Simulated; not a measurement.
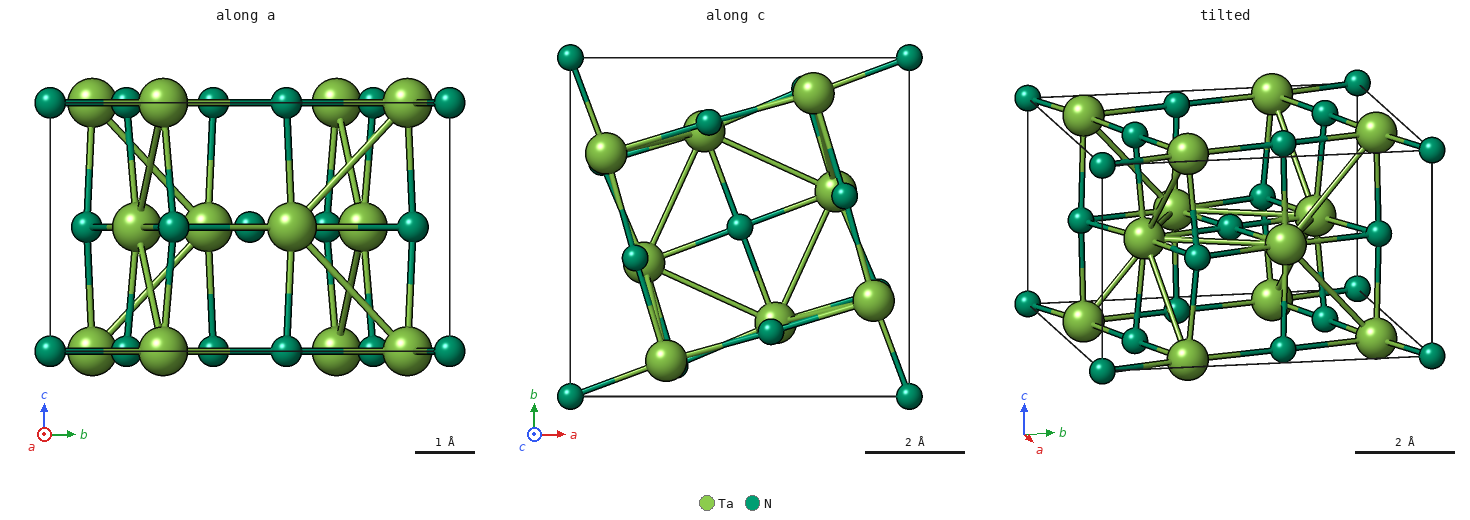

Crystal structure, ball-and-stick style, seen along the a axis, along the c axis and slightly off an axis. The wireframe shows the conventional unit cell.

Cell dimensions are a = 6.87 Å, b = 6.87 Å, c = 4.27 Å, α = 90.00°, β = 90.00°, γ = 90.00°.

What is the formula unit?

Ta4N5. The cell holds 8 Ta, 10 N, counting shared atoms by their share.

Which of the Bravais lattices applies?

Body-centred tetragonal.

Space group?

I4/m (No. 87), with Ta on 8h, N on 2a and N on 8h.

The initial geometry was a structure listed in the Materials Project. Earlier steps of the study, as a rule a relaxation of our own, may have changed the cell and positions, so they can lie some per cent off the listed ones. It was the input of a calculation with the program.

Run time: a run of the r2SCAN single point behind this (9 atoms in its input) took 26 s on 2 threads of Intel Xeon at 2.5 GHz (Skylake/Cascade Lake), with a peak memory of 0.76 GiB. The host was shared, and the program was a development build.
